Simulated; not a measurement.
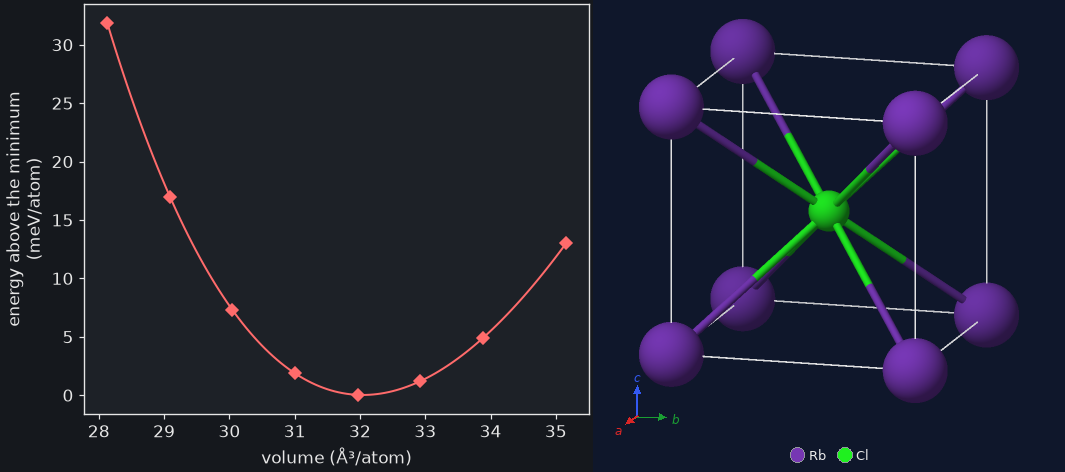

The figure shows the energy above the minimum against volume for RbCl, space group Pm-3m (No. 221). The conventional cell is drawn beside the plot.

The given structure:
```cif
data_structure
_symmetry_space_group_name_H-M 'P 1'
_symmetry_Int_Tables_number 1
_cell_length_a 3.9985
_cell_length_b 3.9985
_cell_length_c 3.9985
_cell_angle_alpha 90.000
_cell_angle_beta 90.000
_cell_angle_gamma 90.000
_cell_volume 63.93
loop_
_atom_site_label
_atom_site_type_symbol
_atom_site_fract_x
_atom_site_fract_y
_atom_site_fract_z
_atom_site_occupancy
Rb1 Rb 0.00000 0.00000 0.00000 1
Cl1 Cl 0.50000 0.50000 0.50000 1
```

Computed with an electronic-structure code: third-order Birch-Murnaghan fit to density functional energies at scaled volumes of the given relaxed cell, shape and atoms relaxed at each volume (as far as symmetry leaves them free); energies count from the fitted minimum; plane waves with PAW datasets, Γ-centred k mesh. Level: PBE, no spin polarisation.

| setting | value |
| --- | --- |
| wave cutoff | 420 eV |
| k mesh | 6×6×6 |
| occupations | Gaussian |
| smearing width | 0.02 eV |

This calculation gives: equilibrium volume 32.04 Å³/atom and bulk modulus 16.5 GPa.

Now the level changes from PBE to r2SCAN. The second calculation uses wave cutoff 500.0 eV. How do these quantities change?

The equilibrium volume falls from 32.04 to 30.41 Å³/atom (−5.1 %) and the bulk modulus rises from 16.5 to 20.6 GPa (+25 %).

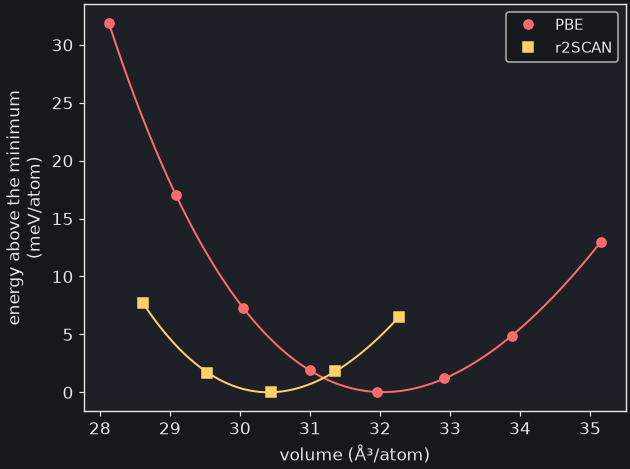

The two results together.

V0 and the bulk modulus come from third-order Birch–Murnaghan fits.

Wall time of the runs with 2 atoms in the input, where recorded: PBE single point (7 runs), 1.1 to 1.4 s each; r2SCAN single point (4 runs), 2.5 to 3.4 s each; PBE cell relaxation, 5.1 s; r2SCAN cell relaxation, 7.3 s. They ran on one thread of Arm Neoverse V1 or Arm Neoverse V2. Launch command: `dft run input.yaml --threads 1 --pin off --max-ram 2560MiB --backend cpu --events-out ev --progress --plain --runs-dir out`. Each time covers all that its run computed. The hosts were shared with other jobs. The program was a development build.
